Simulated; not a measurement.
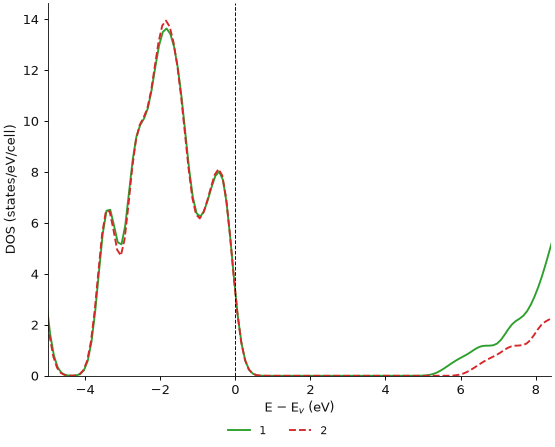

Total densities of states of SiO₂, space group Imma (No. 74), 12 atoms in the primitive cell (a = 7.03 Å, b = 7.03 Å, c = 7.03 Å, α = 136.18°, β = 94.40°, γ = 101.64°), by two methods on the same cell. The DOS curves are built from the levels of the k mesh with Gaussians 0.55 eV wide, which also blur the band edges; ripples of that width can come from the mesh. Each is counted from its own valence-band top.

Question: Which curve is which? The methods: LDA, r2SCAN.

Answer: 1 is LDA; 2 is r2SCAN. LDA gives a gap of 5.42 eV and r2SCAN gives a gap of 6.19 eV.

Settings. LDA: built-in PAW, no spin polarisation, no spin-orbit coupling, 6×6×6 k mesh, 420 eV cutoff, Fermi-Dirac smearing of 0.05 eV. r2SCAN: built-in PAW, no spin polarisation, no spin-orbit coupling, 6×6×6 k mesh, 500 eV cutoff, Fermi-Dirac smearing of 0.05 eV.

Gaps are the smallest over all k points computed. The PAW data sets were made with another functional. LDA, GGA and most meta-GGA functionals understate gaps. The usual form of SiO2 is α-quartz.

Wall time of the runs with 12 atoms in the input: LDA band structure, 35 s on 4 threads of Arm Neoverse V1; r2SCAN band structure, 52 s on 4 threads of Intel Xeon at 2.7 GHz. Each time covers all that its run computed. The hosts were shared with other jobs. The program was a development build.
